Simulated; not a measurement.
# SnS (Herzenbergite): properties at the relaxed cell, part 4 of 4

This session takes SnS (Herzenbergite) and sets out to compute bands, density of states and charges and relax it again with other functionals.

DFT PBE+D3(BJ), scalar-relativistic, plane waves, PAW. Earlier steps stand in the parts before. Steps at another level of theory say so in their titles or inputs.

## Step 5: The cell under PBE

The COD cell was measured well above room temperature, so it is larger than a cold one.

The input, input.yaml:

```yaml
crystal:
  lattice:
    - [2.0274464427, -5.6726331106, 0.0]
    - [2.0274464427, 5.6726331106, 0.0]
    - [0.0, 0.0, 4.0613781577]
  atoms:
    - { symbol: Sn, position: [0.8768308788, 0.1231691212, 0.25] }
    - { symbol: Sn, position: [0.1231691212, 0.8768308788, 0.75] }
    - { symbol: S, position: [0.6478333128, 0.3521666872, 0.25] }
    - { symbol: S, position: [0.3521666872, 0.6478333128, 0.75] }
basis:
  ecutwfc: 420
kpoints:
  mp_grid: { grid: [10, 10, 10] }
hamiltonian:
  xc: pbe
scf:
  occupations: { method: gaussian, width: 0.02 }
output:
  forces: true
  stress: true
  eigenvalues: true
  write_density: true
  write_potential: true
  elf: true
  volumetric_format: npy
relax:
  adjacent_minimum: "off"
  f_tol: 0.005
  max_steps: 50
  cell: { stress_tol: 0.05 }
```

On the command line:

```
$ dft run input.yaml --threads 4 --pin off --max-ram 10240MiB --backend cpu --events-out ev --progress --plain --runs-dir out
```

The log of the run:

```text
Warning: RAYON_NUM_THREADS=4 ignored (pool sized by the plan → 4); use --threads N
Engine: dft, x86_64-unknown-linux-gnu
Pseudopotentials: kind: paw
Pseudopotential: Sn, paw, valence charge 14, recommended cutoff 420 eV (normal), Sn.paw
Pseudopotential: S, paw, valence charge 6, recommended cutoff 420 eV (normal), S.paw
Functional definition: PBE
  parameter kappa = 0.804
  parameter beta = 0.06672455060314922
  exchange = pbe_x(kappa = kappa, mu = beta*pi^2/3)
  correlation = pbe_c(beta = beta)
Crystal: 4 atoms, lattice volume = 93.419 Å³
Basis set: ecut = 420 eV, 1829 PW (Γ), exchange–correlation on 90×90×60 points (8 copies of the dense FFT grid, shifted against one another)
Bands: 24, of which v1, the nominal top of the filled ones, is band 20 counted from 1 (19 counted from 0)
Symmetry: 8 space group operations
Space group: Cmcm (ITA 63), of the structure as read, at distance tolerance 4.5e-5 Å
k-points: 186 of 1000
Non-local potential: Sn, projectors of the file, l = 0: 2, l = 1: 2, l = 2: 2, l = 3: 2
Non-local potential: S, projectors of the file, l = 0: 2, l = 1: 2, l = 2: 2
PAW form: soft (Blöchl's): semilocal exchange-correlation on the pseudo side does not see the compensation charge
PAW one-centre angular grid: Sn, 590 points (default); XC on 64 Gauss nodes
PAW one-centre angular grid: S, 110 points (default); XC on 64 Gauss nodes
Initial density: superposition of atomic densities (neutral atoms: chi_scale 0, normalization atom), corrected by the library's trained network
Initial wavefunctions: pseudopotential atomic-orbital guess
Functional: x = pbe(κ = 0.804, μ = 0.2195149727645171), c = pbe(β = 0.06672455060314922)
SCF iter   1: F=—  HF=-13854.260851 eV  |F-HF|=—  |Δ(HF+E_count)|=         —  Δρ=1.55e-3  dr2=1.39e-3  ethr=1.77e-3  ⟨swp⟩=6.8  Hψ=22244  notcnv=0
preconditioner: auto → Resta (q_TF=auto, 2.369 Å⁻¹)  ε∞=3.2  [insulator: Δε(μ)=0.176 eV  Ē_g=16.269 eV  σ=0.020 eV  W_gap=1.00  n_scr=26 (ndim 8)  ℏωp=24.3 eV  f_vac=0.000  D(μ)=0.00/eV (n_scr^D=0)  ε∞_Penn≈3.2]
SCF iter   2: F=—  HF=-13854.259751 eV  |F-HF|=—  |Δ(HF+E_count)|=   1.10e-3  Δρ=8.48e-4  dr2=4.34e-4  ethr=3.48e-6  ⟨swp⟩=2.1  Hψ=10066  notcnv=0
SCF iter   3: F=—  HF=-13854.260038 eV  |F-HF|=—  |Δ(HF+E_count)|=   2.87e-4  Δρ=3.29e-4  dr2=9.38e-5  ethr=1.09e-6  ⟨swp⟩=2.0  Hψ=8591  notcnv=0
SCF iter   4: F=—  HF=-13854.259965 eV  |F-HF|=—  |Δ(HF+E_count)|=   7.36e-5  Δρ=1.11e-4  dr2=9.38e-6  ethr=2.34e-7  ⟨swp⟩=2.8  Hψ=8004  notcnv=0
SCF iter   5: F=—  HF=-13854.259962 eV  |F-HF|=—  |Δ(HF+E_count)|=   2.34e-6  Δρ=1.77e-5  dr2=3.28e-7  ethr=2.35e-8  ⟨swp⟩=2.0  Hψ=8184  notcnv=0
SCF iter   6: F=-13854.259962 eV  HF=-13854.259962 eV  |F-HF|=1.04e-9  |Δ(HF+E_count)|=   7.56e-9  Δρ=6.40e-6  dr2=3.39e-8  ethr=2.50e-10  ⟨swp⟩=10.8  Hψ=33949  notcnv=0
SCF 1 converged in 6 iterations: F = -13854.259962 eV  dr2 = 3.39e-8
relax step   1: F+E_penalty+E_count = -13854.25996235 eV  Δ(F+E_penalty+E_count) = +0.000e0 eV  max|allowed force component| = 9.094e-3 eV/Å  Δτ_max = 0.0000 Å  P = +2.451 GPa  Ω = 93.419 Å³  (6 SCF iters, dr2 threshold 1.00e-7 eV, accepted)
Crystal: 4 atoms, lattice volume = 103.241 Å³
Basis set: ecut = 420 eV, 2009 PW (Γ), exchange–correlation on 90×90×60 points (8 copies of the dense FFT grid, shifted against one another)
Initial density: handed on by an earlier stage of this run
Initial wavefunctions: those handed on with the density
iter 1 solved again at ethr=7.83e-5 eV; its pass at ethr=3.10e-3 eV (dr2=3.13e-2 eV) is discarded
SCF iter   1: F=—  HF=-13854.299319 eV  |F-HF|=—  |Δ(HF+E_count)|=         —  Δρ=3.90e-3  dr2=3.12e-2  ethr=7.83e-5  ⟨swp⟩=1.7  Hψ=30909  notcnv=0
preconditioner: auto → Resta (q_TF=auto, 2.329 Å⁻¹)  ε∞=3.1  [insulator: Δε(μ)=0.618 eV  Ē_g=16.112 eV  σ=0.020 eV  W_gap=1.00  n_scr=26 (ndim 8)  ℏωp=23.1 eV  f_vac=0.000  D(μ)=0.00/eV (n_scr^D=0)  ε∞_Penn≈3.1]
SCF iter   2: F=—  HF=-13854.293823 eV  |F-HF|=—  |Δ(HF+E_count)|=   5.50e-3  Δρ=1.93e-3  dr2=4.04e-3  ethr=7.79e-5  ⟨swp⟩=2.7  Hψ=6841  notcnv=0
SCF iter   3: F=—  HF=-13854.293769 eV  |F-HF|=—  |Δ(HF+E_count)|=   5.38e-5  Δρ=6.64e-4  dr2=5.24e-4  ethr=1.01e-5  ⟨swp⟩=2.2  Hψ=6652  notcnv=0
SCF iter   4: F=—  HF=-13854.293898 eV  |F-HF|=—  |Δ(HF+E_count)|=   1.28e-4  Δρ=1.30e-4  dr2=2.28e-5  ethr=1.31e-6  ⟨swp⟩=2.0  Hψ=5911  notcnv=0
SCF iter   5: F=—  HF=-13854.293797 eV  |F-HF|=—  |Δ(HF+E_count)|=   1.01e-4  Δρ=4.26e-5  dr2=2.81e-6  ethr=5.70e-8  ⟨swp⟩=2.2  Hψ=6800  notcnv=0
SCF iter   6: F=-13854.293798 eV  HF=-13854.293798 eV  |F-HF|=9.47e-8  |Δ(HF+E_count)|=   1.35e-6  Δρ=1.18e-5  dr2=1.71e-7  ethr=1.00e-9  ⟨swp⟩=12.2  Hψ=37212  notcnv=0
the search or the solves at the SCF's close seem to have found levels that the self-consistency loop had missed (the run counts 1). By its estimate they hold under 1e-12 electrons; where the run keeps them, the occupations were computed again with them
SCF 2 converged in 6 iterations: F = -13854.293798 eV  dr2 = 1.71e-7
  Residual-converged pass: ⟨swp⟩=1.0  Hψ=5212  notcnv=0  max |occ|·‖R‖ = 7.1e-9 eV (tolerance 1.0e-8 eV)  dr2=1.71e-7  dr2_onsite=9.14e-9  max |Δocc| = 1.1e-109
relax step   2: F+E_penalty+E_count = -13854.29379834 eV  Δ(F+E_penalty+E_count) = -3.384e-2 eV  max|allowed force component| = 4.999e-2 eV/Å  Δτ_max = 0.0890 Å  P = -1.012 GPa  Ω = 103.241 Å³  energy of the carried Pulay correction = -1.919e-3 eV  (6 SCF iters, dr2 threshold 4.00e-7 eV, accepted)
Crystal: 4 atoms, lattice volume = 100.951 Å³
Basis set: ecut = 420 eV, 1961 PW (Γ), exchange–correlation on 90×90×60 points (8 copies of the dense FFT grid, shifted against one another)
iter 1 solved again at ethr=4.97e-6 eV; its pass at ethr=3.10e-3 eV (dr2=1.99e-3 eV) is discarded
SCF iter   1: F=—  HF=-13854.304900 eV  |F-HF|=—  |Δ(HF+E_count)|=         —  Δρ=1.29e-3  dr2=1.99e-3  ethr=4.97e-6  ⟨swp⟩=2.1  Hψ=28852  notcnv=0
preconditioner: auto → Resta (q_TF=auto, 2.338 Å⁻¹)  ε∞=3.1  [insulator: Δε(μ)=0.410 eV  Ē_g=16.137 eV  σ=0.020 eV  W_gap=1.00  n_scr=26 (ndim 8)  ℏωp=23.4 eV  f_vac=0.000  D(μ)=0.00/eV (n_scr^D=0)  ε∞_Penn≈3.1]
SCF iter   2: F=—  HF=-13854.304620 eV  |F-HF|=—  |Δ(HF+E_count)|=   2.80e-4  Δρ=6.37e-4  dr2=3.16e-4  ethr=4.97e-6  ⟨swp⟩=2.3  Hψ=6478  notcnv=0
SCF iter   3: F=—  HF=-13854.304541 eV  |F-HF|=—  |Δ(HF+E_count)|=   7.93e-5  Δρ=1.97e-4  dr2=4.21e-5  ethr=7.90e-7  ⟨swp⟩=1.4  Hψ=4643  notcnv=0
SCF iter   4: F=—  HF=-13854.304551 eV  |F-HF|=—  |Δ(HF+E_count)|=   9.72e-6  Δρ=3.90e-5  dr2=1.83e-6  ethr=1.05e-7  ⟨swp⟩=2.0  Hψ=5701  notcnv=0
SCF iter   5: F=-13854.304552 eV  HF=-13854.304552 eV  |F-HF|=3.62e-8  |Δ(HF+E_count)|=   1.02e-6  Δρ=1.18e-5  dr2=2.03e-7  ethr=1.00e-9  ⟨swp⟩=11.7  Hψ=37024  notcnv=0
SCF 3 converged in 5 iterations: F = -13854.304552 eV  dr2 = 2.03e-7
relax step   3: F+E_penalty+E_count = -13854.30455164 eV  Δ(F+E_penalty+E_count) = -1.075e-2 eV  max|allowed force component| = 1.184e-2 eV/Å  Δτ_max = 0.0215 Å  P = -0.104 GPa  Ω = 100.951 Å³  energy of the carried Pulay correction = -1.489e-3 eV  (5 SCF iters, dr2 threshold 4.00e-7 eV, accepted)
Crystal: 4 atoms, lattice volume = 100.413 Å³
iter 1 solved again at ethr=3.56e-7 eV; its pass at ethr=3.10e-3 eV (dr2=1.42e-4 eV) is discarded
SCF iter   1: F=—  HF=-13854.305048 eV  |F-HF|=—  |Δ(HF+E_count)|=         —  Δρ=3.21e-4  dr2=1.49e-4  ethr=3.56e-7  ⟨swp⟩=3.0  Hψ=27749  notcnv=0
preconditioner: auto → Resta (q_TF=auto, 2.340 Å⁻¹)  ε∞=3.1  [insulator: Δε(μ)=0.384 eV  Ē_g=16.142 eV  σ=0.020 eV  W_gap=1.00  n_scr=26 (ndim 8)  ℏωp=23.4 eV  f_vac=0.000  D(μ)=0.00/eV (n_scr^D=0)  ε∞_Penn≈3.1]
SCF iter   2: F=—  HF=-13854.305022 eV  |F-HF|=—  |Δ(HF+E_count)|=   2.62e-5  Δρ=1.62e-4  dr2=2.06e-5  ethr=3.56e-7  ⟨swp⟩=2.1  Hψ=5920  notcnv=0
SCF iter   3: F=—  HF=-13854.304939 eV  |F-HF|=—  |Δ(HF+E_count)|=   8.27e-5  Δρ=5.09e-5  dr2=2.45e-6  ethr=5.16e-8  ⟨swp⟩=2.4  Hψ=6044  notcnv=0
SCF iter   4: F=—  HF=-13854.304940 eV  |F-HF|=—  |Δ(HF+E_count)|=   3.90e-7  Δρ=8.66e-6  dr2=9.35e-8  ethr=6.11e-9  ⟨swp⟩=2.0  Hψ=5852  notcnv=0
SCF iter   5: F=-13854.304940 eV  HF=-13854.304940 eV  |F-HF|=2.56e-9  |Δ(HF+E_count)|=   3.72e-8  Δρ=2.65e-6  dr2=9.57e-9  ethr=1.24e-10  ⟨swp⟩=9.3  Hψ=29344  notcnv=0
SCF 4 converged in 5 iterations: F = -13854.304940 eV  dr2 = 9.57e-9
relax step   4: F+E_penalty+E_count = -13854.30493961 eV  Δ(F+E_penalty+E_count) = -3.880e-4 eV  max|allowed force component| = 6.066e-3 eV/Å  Δτ_max = 0.0077 Å  P = -0.004 GPa  Ω = 100.413 Å³  energy of the carried Pulay correction = -1.386e-3 eV  (5 SCF iters, dr2 threshold 4.95e-8 eV, accepted)
Crystal: 4 atoms, lattice volume = 100.318 Å³
iter 1 solved again at ethr=1.68e-8 eV; its pass at ethr=3.10e-3 eV (dr2=6.72e-6 eV) is discarded
SCF iter   1: F=—  HF=-13854.305063 eV  |F-HF|=—  |Δ(HF+E_count)|=         —  Δρ=9.18e-5  dr2=5.85e-6  ethr=1.68e-8  ⟨swp⟩=3.0  Hψ=27541  notcnv=0
preconditioner: auto → Resta (q_TF=auto, 2.341 Å⁻¹)  ε∞=3.1  [insulator: Δε(μ)=0.384 eV  Ē_g=16.147 eV  σ=0.020 eV  W_gap=1.00  n_scr=26 (ndim 8)  ℏωp=23.4 eV  f_vac=0.000  D(μ)=0.00/eV (n_scr^D=0)  ε∞_Penn≈3.1]
SCF iter   2: F=—  HF=-13854.304978 eV  |F-HF|=—  |Δ(HF+E_count)|=   8.52e-5  Δρ=4.99e-5  dr2=1.70e-6  ethr=1.46e-8  ⟨swp⟩=1.0  Hψ=4464  notcnv=0
SCF iter   3: F=—  HF=-13854.304977 eV  |F-HF|=—  |Δ(HF+E_count)|=   6.77e-7  Δρ=3.69e-6  dr2=1.56e-8  ethr=4.26e-9  ⟨swp⟩=2.2  Hψ=5817  notcnv=0
SCF iter   4: F=-13854.304977 eV  HF=-13854.304977 eV  |F-HF|=8.42e-10  |Δ(HF+E_count)|=   3.95e-9  Δρ=1.20e-6  dr2=1.16e-9  ethr=5.75e-12  ⟨swp⟩=8.8  Hψ=27663  notcnv=0
SCF 5 converged in 4 iterations: F = -13854.304977 eV  dr2 = 1.16e-9
relax step   5: F+E_penalty+E_count = -13854.30497723 eV  Δ(F+E_penalty+E_count) = -3.762e-5 eV  max|allowed force component| = 1.546e-3 eV/Å  Δτ_max = 0.0028 Å  P = +0.011 GPa  Ω = 100.318 Å³  energy of the carried Pulay correction = -1.368e-3 eV  (4 SCF iters, dr2 threshold 2.30e-9 eV, accepted)
Initial wavefunctions: pseudopotential atomic-orbital guess (no wavefunctions were taken with the density)
iter 1 solved again at ethr=2.20e-7 eV; its pass at ethr=3.10e-3 eV (dr2=8.82e-5 eV) is discarded
SCF iter   1: F=—  HF=-13854.306475 eV  |F-HF|=—  |Δ(HF+E_count)|=         —  Δρ=6.54e-5  dr2=6.79e-7  ethr=2.20e-7  ⟨swp⟩=3.1  Hψ=33716  notcnv=0
preconditioner: auto → Resta (q_TF=auto, 2.341 Å⁻¹)  ε∞=3.1  [insulator: Δε(μ)=0.385 eV  Ē_g=16.147 eV  σ=0.020 eV  W_gap=1.00  n_scr=26 (ndim 8)  ℏωp=23.4 eV  f_vac=0.000  D(μ)=0.00/eV (n_scr^D=0)  ε∞_Penn≈3.1]
SCF iter   2: F=—  HF=-13854.306392 eV  |F-HF|=—  |Δ(HF+E_count)|=   8.34e-5  Δρ=3.19e-5  dr2=1.61e-7  ethr=1.70e-9  ⟨swp⟩=2.1  Hψ=8052  notcnv=0
SCF iter   3: F=—  HF=-13854.306392 eV  |F-HF|=—  |Δ(HF+E_count)|=   6.19e-7  Δρ=7.79e-6  dr2=1.24e-8  ethr=4.02e-10  ⟨swp⟩=3.0  Hψ=8104  notcnv=0
SCF iter   4: F=—  HF=-13854.306392 eV  |F-HF|=—  |Δ(HF+E_count)|=   3.67e-8  Δρ=4.78e-7  dr2=1.18e-10  ethr=3.11e-11  ⟨swp⟩=2.0  Hψ=6324  notcnv=0
SCF iter   5: F=-13854.306392 eV  HF=-13854.306392 eV  |F-HF|=1.09e-11  |Δ(HF+E_count)|=  5.09e-11  Δρ=6.22e-8  dr2=6.15e-12  ethr=1.00e-12  ⟨swp⟩=6.9  Hψ=22999  notcnv=0
SCF 6 converged in 5 iterations: F = -13854.306392 eV  dr2 = 6.15e-12
relax step   6: F+E_penalty+E_count = -13854.30639245 eV  Δ(F+E_penalty+E_count) = -1.415e-3 eV  max|allowed force component| = 7.249e-4 eV/Å  Δτ_max = 0.0000 Å  P = +0.009 GPa  Ω = 100.318 Å³  stress off target by 1.34e-2 GPa  SCF on the basis re-selected at this cell (its energy is not comparable with the rows above)  (5 SCF iters)
basis re-selected at this cell: Δ(F+E_penalty+E_count) = -1.415e-3 eV, ΔP = -0.002 GPa vs the last step (what re-selecting the basis moved, of the pressure what is left beyond the Pulay correction that the steps carried, after the strain that the cell walked since its last selection, with what the two solves' SCF thresholds leave and, on support functions, any second-order correction that the steps lacked; it is no measure of the basis error at this ecutwfc). This SCF's stress stands 1.34e-2 GPa from its target on what of the cell is left free (relax.cell.stress_tol is 5.00e-2 GPa) and its largest allowed force component is 7.25e-4 eV/Å (relax.f_tol is 5.00e-3 eV/Å): within both
SCF converged after 5 iterations
Free energy (F): -13854.306392 eV
Harris-Foulkes:  -13854.306392 eV  (|F-HF|=1.09e-11)
Internal energy: -13854.306392 eV  (E = F + TS)
E sigma→0 (E₀):  -13854.306392 eV
Fermi energy:    8.099716 eV
--- Per-component energies (eV) ---
  E_band       = -219.273087
  E_kinetic    = 582.220085
  E_local      = -2221.154696  (includes V_loc(G=0)·N_el)
  E_nonlocal   = -8.492134
  E_hartree    = 1252.809812
  E_xc         = -960.086501
  E_vxc        = -367.108980  (∫ρ·V_xc dr)
  E_paw        = -9467.071439  (= ΣΔE_a)
  E_vpaw       = -710.357074  (= ΣTr[D̂ρ^β])
  E_aug_tail   = 0.000002  (compensation charges beyond the density's cutoff)
  E_ewald      = -3032.531523
  E_smearing   = -0.000000  (= −TS)
  E_closure    = 0.000000  (closes the sum)
  Σ components = -13854.306392   (vs F -13854.306392, Δ=0.00e0)
--- Forces (eV/Å), atoms counted from 1 ---
  atom   1  Sn    -0.00000000    -0.00072492     0.00000000
  atom   2  Sn     0.00000000     0.00072492     0.00000000
  atom   3  S      0.00000000    -0.00018556     0.00000000
  atom   4  S     -0.00000000     0.00018556     0.00000000
  max |Σ_I F_I| component: 0.00e0 eV/Å
--- Stress (GPa, compression-positive) ---
        0.011822       0.000000       0.000000
        0.000000       0.001797       0.000000
        0.000000       0.000000       0.013399
  P = ⅓ Tr σ = 0.0090 GPa (0.090 kbar)
--- Band table (eV; the first three rows and the last of 186) ---
  k-point 0: bands = ["-13.5148", "-13.5112", "-13.4922", "-13.4900", "-13.4763", "-13.4679", "-13.4503", "-13.4441", "-13.4393", "-13.4158", "-5.8075", "-4.1433", "1.8094", "2.5984", "3.1566", "4.2663", "4.5173", "5.5164", "5.8776", "7.2516", "11.5249", "11.9749", "12.0116", "12.7894"]
  k-point 1: bands = ["-13.5130", "-13.5102", "-13.4933", "-13.4913", "-13.4760", "-13.4662", "-13.4501", "-13.4436", "-13.4392", "-13.4174", "-5.7519", "-4.1451", "1.5859", "2.5573", "3.0413", "4.4552", "4.5904", "5.5736", "6.0524", "7.1862", "11.4752", "11.6408", "12.1317", "12.2466"]
  k-point 2: bands = ["-13.5088", "-13.5075", "-13.4961", "-13.4945", "-13.4743", "-13.4619", "-13.4497", "-13.4424", "-13.4388", "-13.4218", "-5.5899", "-4.1655", "1.1322", "2.1809", "3.0989", "4.8025", "4.8153", "5.7274", "6.4572", "7.0149", "10.9172", "10.9435", "11.1524", "12.2387"]
  k-point 185: bands = ["-13.5007", "-13.5007", "-13.5005", "-13.5005", "-13.4694", "-13.4694", "-13.4409", "-13.4409", "-13.4298", "-13.4298", "-4.6559", "-4.6559", "0.2321", "0.2321", "5.7701", "5.7701", "5.8125", "5.8125", "6.9029", "6.9029", "9.6451", "9.6451", "10.2509", "10.2509"]
--- Relaxed structure (5 steps of the walk, 5 accepted, 1 SCFs on fresh bases) ---
  F+E_penalty+E_count = -13854.30639245 eV   max|allowed force component| = 7.249e-4 eV/Å   (the final SCF, on the basis selected at the relaxed cell)
  cell:  # Å, volume = 100.3182 Å³
    - [2.058717133320914, -5.915867702279621, -3.3176332869633252e-18]
    - [2.058717133320914, 5.915867702279621, -3.317633286963299e-18]
    - [-6.6458788173893135e-18, 9.502765523345105e-33, 4.118458259138178]
  atoms:
    - { symbol: Sn, position: [0.8715490495235078, 0.12845095047649224, 0.25] }
    - { symbol: Sn, position: [0.12845095047649224, 0.8715490495235078, 0.75] }
    - { symbol: S, position: [0.6517855898216905, 0.34821441017830945, 0.25] }
    - { symbol: S, position: [0.34821441017830945, 0.6517855898216905, 0.75] }
```

Run time: 40 s. Hardware: 4 threads of Intel Xeon Platinum 8488C (Sapphire Rapids), shared host; peak memory 0.75 GiB.

Relaxation path:

| step | E - E(step 1) (eV/cell) | largest force component (eV/Å) | pressure (GPa) | volume (Å³) |
| --- | --- | --- | --- | --- |
| 1 | 0.0000 | 0.0091 | 2.45 | 93.42 |
| 2 | -0.0338 | 0.0500 | -1.01 | 103.24 |
| 3 | -0.0446 | 0.0118 | -0.10 | 100.95 |
| 4 | -0.0450 | 0.0061 | 0.00 | 100.41 |
| 5 | -0.0450 | 0.0015 | 0.01 | 100.32 |
| 6 | -0.0464 | 0.0007 | 0.01 | 100.32 |

Step 1 is the start. Step 6 repeats the geometry before it on a plane-wave basis chosen anew for that cell, so its energy need not be comparable with the rows above.

Lengths and angles in the start's conventional setting:

|  | before | after | change |
| --- | --- | --- | --- |
| a (Å) | 4.055 | 4.117 | +1.5 % |
| b (Å) | 11.345 | 11.832 | +4.3 % |
| c (Å) | 4.061 | 4.118 | +1.4 % |
| volume (Å³/atom) | 23.35 | 25.08 | +7.4 % |
| shortest distance (Å) | 2.598 | 2.600 | +0.1 % |
| space group (0.01 Å) | Cmcm | Cmcm | same |

The run keeps the 8 symmetry operations of the start, so it could not have lowered the symmetry.

The maps below are laid out on this run's own conventional cell (a, b, c = 4.117, 11.832, 4.118 Å).

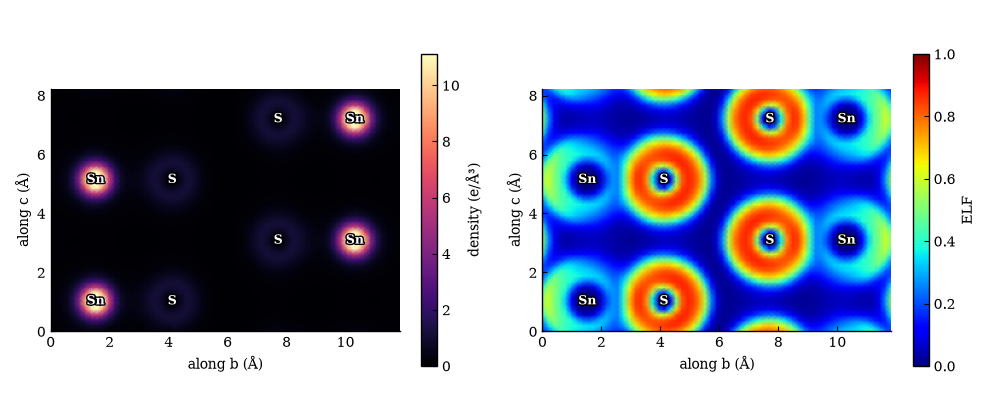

Density (left) and ELF (right) in a lattice plane of the grid's cell (edges 11.83 and 4.12 Å, at 0.000 of the third edge), which holds Sn and S. Only atoms in the plane are labelled; the density scale stops at 11.12 e/Å³. Both are smooth fields of the valence electrons: close to the nuclei they are not physical.

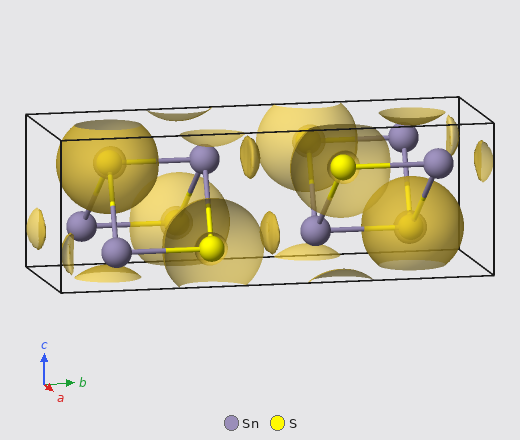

Surface of ELF = 0.53, drawn in one cell.

Outside the cores ELF peaks at 0.88 in the shell around S, 0.8 Å from S; 0.59 beside Sn, off the lines to its neighbours, 1.3 Å from Sn.

## Step 6: Relaxed cells side by side

Lengths are those of the vectors of the cell that was run.

| functional | a (Å) | b (Å) | c (Å) | volume (Å³/atom) | against the listed cell | gap on the mesh (eV) |
| --- | --- | --- | --- | --- | --- | --- |
| PBE+D3(BJ) | 6.024 | 6.024 | 4.061 | 23.35 | -6.1 % | 0.18 |
| PBEsol | 6.006 | 6.006 | 4.039 | 23.06 | -7.2 % | 0.02 |
| LDA | 5.936 | 5.936 | 4.001 | 22.37 | -10.0 % | 0.00 |
| PBE | 6.264 | 6.264 | 4.118 | 25.08 | +0.9 % | 0.38 |

## Step 7: Outcome

This closing draws on all 4 parts.

```
     quantity                          value
          gap  0.17 eV, indirect on the path
Bader charges            Sn +0.99, S -0.99 e
```

**Reading.** The gap is 0.17 eV, with the valence top between Y and C0 and the conduction bottom at Y on the path. Of the projected weight, the top eV of the valence band is S 3p (59 %) and Sn 5s (26 %), and the lowest eV of the conduction band Sn 5p (67 %) and S 3p (13 %). By Bader's charges (1.0 e at most) the bonding is polar. The volumes rise in the order LDA, PBEsol, PBE+D3(BJ), PBE, over 12.1 %. PBE comes nearest to the reported cell (+0.9 %).
